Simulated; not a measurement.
System: SnO₂, space group P4_2/mnm (No. 136).

Input of the run:
```
crystal:
  lattice:
    - [4.8273977793, 0.0, 0.0]
    - [0.0, 4.8273977793, 0.0]
    - [0.0, 0.0, 3.2382126336]
  atoms:
    - { symbol: Sn, position: [0.0, 0.0, 0.0] }
    - { symbol: Sn, position: [0.5, 0.5, 0.5] }
    - { symbol: O, position: [0.3065711035, 0.3065711035, 0.0] }
    - { symbol: O, position: [0.1934288965, 0.8065711035, 0.5] }
    - { symbol: O, position: [0.6934288965, 0.6934288965, 0.0] }
    - { symbol: O, position: [0.8065711035, 0.1934288965, 0.5] }
basis:
  ecutwfc: 420
kpoints:
  mp_grid: { grid: [6, 6, 8] }
hamiltonian:
  xc: pbe
scf:
  occupations: { method: fixed }
output:
  eigenvalues: true
phonons:
  method: dfpt
  dielectric: true
  rigid_motions: translations
  raman: true
  eigenvectors: true
```

Command:
```bash
dft run input.yaml --threads 2 --pin off --max-ram 6144MiB --backend cpu --events-out ev --progress --plain --runs-dir out
```

Calculation: optical phonons of an insulator on the approach to the zone centre along x, y and z with the field of polar modes, imaginary frequencies are negative; plane waves with PAW datasets. Level: PBE, no spin polarisation.

```
    setting   value
wave cutoff  420 eV
     k mesh   6×6×8
occupations   fixed
   pressure   0 GPa
```

Predict the polar optical modes, transverse and longitudinal, for each direction of approach to the zone centre.

Along x the polar lines lie at 219.9, 260.3, 318.1, 429.6, 547.7, 681.0 cm⁻¹; along y the polar lines lie at 219.9, 260.3, 318.1, 429.6, 547.7, 681.0 cm⁻¹; along z the polar lines lie at 219.9, 260.3, 547.7, 632.0 cm⁻¹ (lines above 2 % of the strongest).

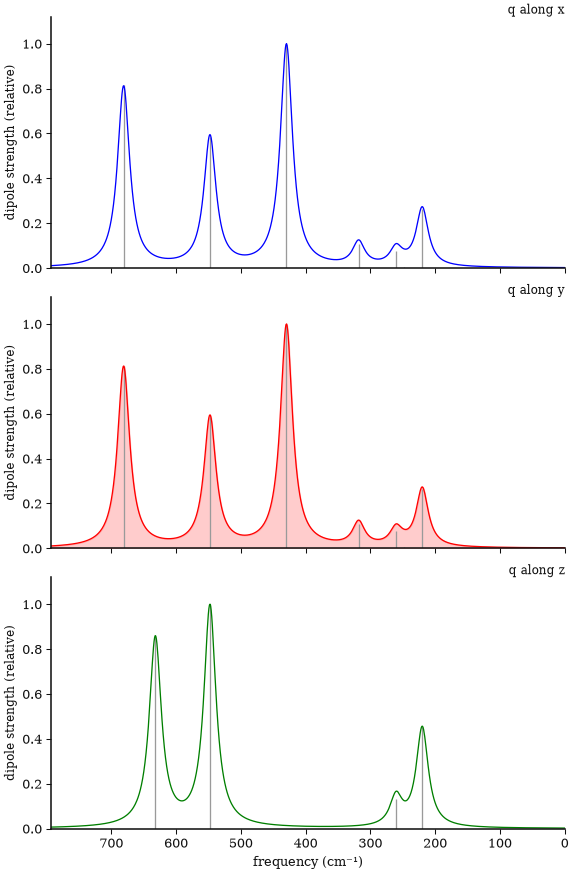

Lines are broadened by Lorentzians of 23 cm⁻¹ full width; each panel is scaled to its strongest line.

Keep in mind: a crossing between the sampled k points may be missed; response not fully shown to be converged on the k mesh.

Time and hardware: a run of the PBE phonon calculation behind this took 12 min of wall time on 2 threads of Arm Neoverse V2, with a peak memory of 1.7 GiB. The host was shared with other jobs. The program was a development build.
